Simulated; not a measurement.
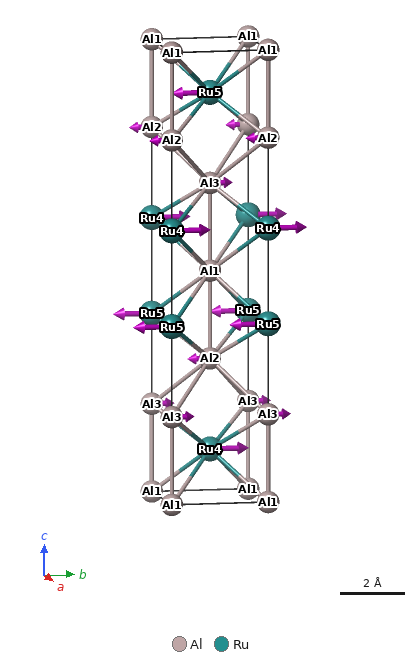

One vibrational mode of a crystal of Al3Ru2 at the zone centre. The purple arrows give the relative displacements of the atoms. Style: ball-and-stick. Shown: the conventional cell (2 times the calculation's cell), slightly off an axis. Lengths and directions refer to the drawn axes.

Level of theory: DFT PBE, scalar-relativistic, plane waves, PAW. Set-up: plane-wave cutoff 420 eV; k-point mesh 16 × 16 × 16; occupations fermi dirac; smearing width 0.15 eV; no spin polarisation.

The frequencies depend somewhat on the k-mesh and the smearing.

Describe the mode and give its frequency.

This is the E_g mode (doubly degenerate; one member of the set is drawn) at 4.23 THz, the lowest optical level, Raman-active by symmetry. The Al (2a) atoms stay at rest; all motion is along b; atoms of one kind move against one another, with no net shift of any sublattice; the kinetic energy is shared as Ru 94 %, Al 6 %.

Run time: the PBE phonon run behind this needed 19 min (wall time) on 2 threads of Arm Neoverse V1, with a peak memory of 3.4 GiB. The host was shared with other jobs. The program was a development build.
